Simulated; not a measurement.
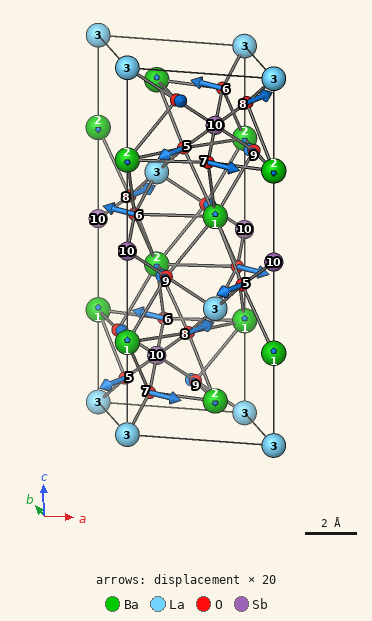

A relaxation of a crystal of Ba$_{2}$LaSbO$_{6}$ (set up in R-3). The starting structure is drawn; blue arrows show the displacements (the part carried along by the change of the cell is left out), 20 times their true length.

A ball-and-stick model of the conventional cell (3 times the calculation's cell), seen slightly off an axis. Lengths and directions refer to the drawn axes.

Method: DFT PBE, scalar-relativistic, plane waves, PAW. (plane-wave cutoff 420 eV; k-point mesh 6 × 6 × 6; occupations gaussian; smearing width 0.02 eV; no spin polarisation; cell and atoms relaxed; force threshold 0.005 eV/Å; at most 80 steps)

Q: Atoms of which element are displaced furthest, and by how much?

A: Oxygen: up to 0.069 Å, against 0.012 Å for barium.

Q: Describe the change and its energy.

A: The largest moves relative to the cell, 0.069 Å, are those of O atoms. By element the largest moves are O 0.069 Å, Ba 0.012 Å. La and Sb stay in place. Cell: a = b 6.159 → 6.185 Å (+0.4 %), c 14.926 → 14.954 Å (+0.2 %). Volume +1.0 %. Some distances before and after: Ba–O 3.343 → 3.426 Å, Ba–O 2.827 → 2.771 Å, Ba–O 3.109 → 3.143 Å, O–Sb 2.005 → 2.029 Å. Bond angles that change, for instance: La–O–Sb 166.3° → 162.7°. The space group stays R-3 (No. 148). The energy falls by 40.6 meV per cell of the calculation in 5 accepted moves (8 points after the start). Largest force component: 0.3 eV/Å at the start, under 0.0001 eV/Å at the end. The pressure goes from 1.82 to 0.00 GPa. The line search rejected the trial step at point 2 of the run, counted from 0. The SCF was repeated twice at an unchanged geometry on a basis and grid sized afresh for the cell, which shifted the energy by 4.6 meV per cell of the calculation at most.

The PBE cell relaxation behind this (10 atoms in its input) took 2.2 min on 8 threads of Intel Xeon at 2.5 GHz (Skylake/Cascade Lake), with a peak memory of 1 GiB. Launch command: `dft run input.yaml --threads 8 --pin off --max-ram 14336MiB --backend cpu --events-out ev --progress --plain --runs-dir out`. The host was shared with other jobs. The program was a development build.
